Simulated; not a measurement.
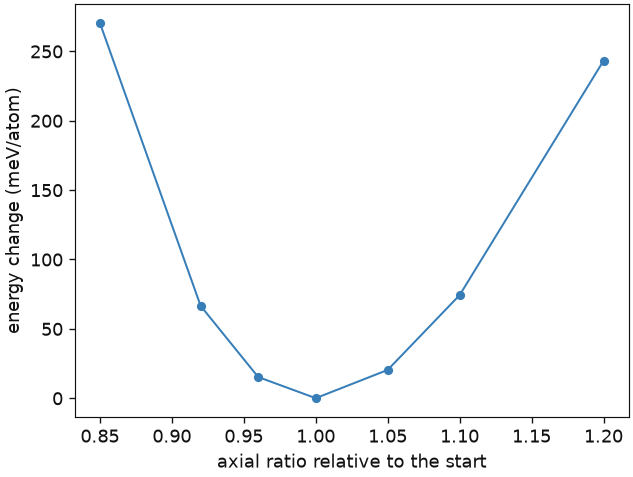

The figure shows the energy change against relative axial ratio.

Calculation: deformation of a crystal at fixed volume, lengths along the axis scaled against those across it, fractional coordinates fixed, by plane-wave density functional theory with PAW datasets, free energies less that of the undisturbed cell, pressure positive in compression; scalar-relativistic. Level: r2SCAN, no spin polarisation.

For which of these solids was it computed?
A. Al, Im-3m (No. 229), 16.2 Å³/atom, path trigonal
B. Ge, P6_3/mmc (No. 194), 22.8 Å³/atom, path axial
C. Cu, Cmcm (No. 63), 12.0 Å³/atom, path axial

Answer. B, Ge: energy change from 0 meV/atom to 270 meV/atom. The others give: Cu, energy change from 0 meV/atom to 167 meV/atom; Al, energy change from 0 meV/atom to 5672 meV/atom.

For Cu, limits of the calculation: reference crystal is not relaxed; the atomic fractions, and in a volume scan the shape, are frozen while scaling, which makes layered, chain and framework solids too stiff.

For Ge, limits of the calculation: narrow smearing for a metal; the atomic fractions, and in a volume scan the shape, are frozen while scaling, which makes layered, chain and framework solids too stiff.

Timing: 15 of the runs behind this (r2SCAN single point) took 10 s to 4.7 min of wall time each (median 30 s), on one thread of Arm Neoverse V1 or Intel Xeon at 2.5 GHz (Skylake/Cascade Lake). Launch command: `dft run input.yaml --threads 1 --pin off --max-ram 2560MiB --backend cpu --events-out ev --progress --plain --runs-dir out`. The hosts were shared, and the program was a development build.
